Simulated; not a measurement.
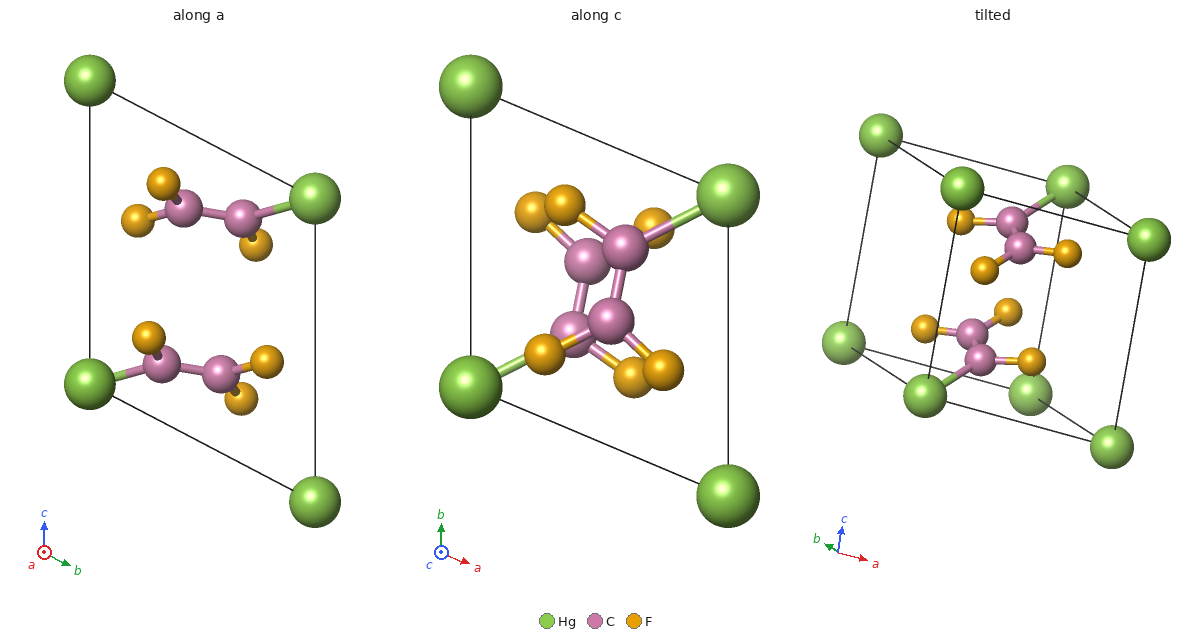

Drawn in the ball-and-stick manner and seen along the a axis, along the c axis and slightly off an axis. Atoms at the boundary of the conventional unit cell (the box) are drawn once for each face, edge or corner they touch.

Description:

Formula: HgC4F6. The symmetry is that of P-1 (No. 2), on a primitive triclinic lattice. With Z = 1, the cell contains 1 Hg, 4 C, 6 F. Each Hg atom is coordinated by two C in a linear arrangement. Each F is bonded to one C. C takes two kinds of site: 2i with one Hg, one F and one C in a distorted trigonal planar arrangement; 2i with two F and one C in a distorted trigonal planar arrangement. The bonds build separate HgC4F6 groups.

The starting point was a measured structure from the Crystallography Open Database, scaled to 100.5 % of the listed volume. What is shown is the relaxed result from DFT, PAW plane waves, r2SCAN.

Time and hardware: the run behind this (11 atoms in its input) needed 3.3 min on 2 threads of Arm Neoverse V2, with a peak memory of 0.95 GiB. The host was shared, so the time is rough. The program was a development build.
